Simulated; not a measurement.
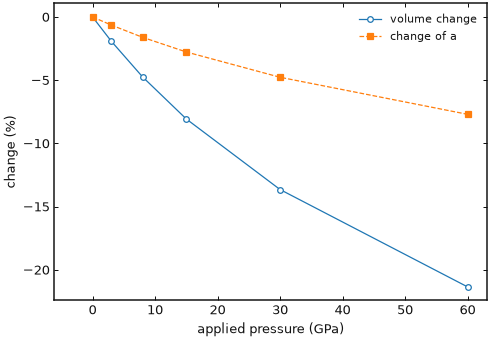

Plotted: volume change and change of a against applied pressure for ZrS, space group Fm-3m (No. 225).

Cell as given: a = 3.653 Å, b = 3.653 Å, c = 3.653 Å, α = 60.00°, β = 60.00°, γ = 60.00°; 2 atoms.

Computed with an electronic-structure code: volume, enthalpy and cell of a crystal along a series of hydrostatic pressures at zero temperature, keeping its symmetry; changes are against the given cell; the k mesh follows the cell and the gap; plane waves with PAW datasets, Γ-centred k mesh. Level: PBEsol, no spin polarisation.

- wave cutoff: 420 eV
- occupations: Gaussian
- k mesh at zero pressure: 14×14×14
- smearing width at zero pressure: 0.1 eV

The change of b equals the change of a; the change of c equals the change of a.

The point at applied pressure −3 GPa is left out of the plot. What does the calculation give there?

| applied pressure (GPa) | volume change (%) | change of a (%) |
| --- | --- | --- |
| −3 | 2.14 | 0.71 |

Time and hardware: 7 timed runs behind this (inputs of 2 atoms) took 8.6 to 41 s of wall time each (median 29 s), on one thread of Intel Xeon 6975P-C (Granite Rapids) or Intel Xeon at 2.5 GHz (Skylake/Cascade Lake). The hosts were shared, so the times are rough. The program was a development build.
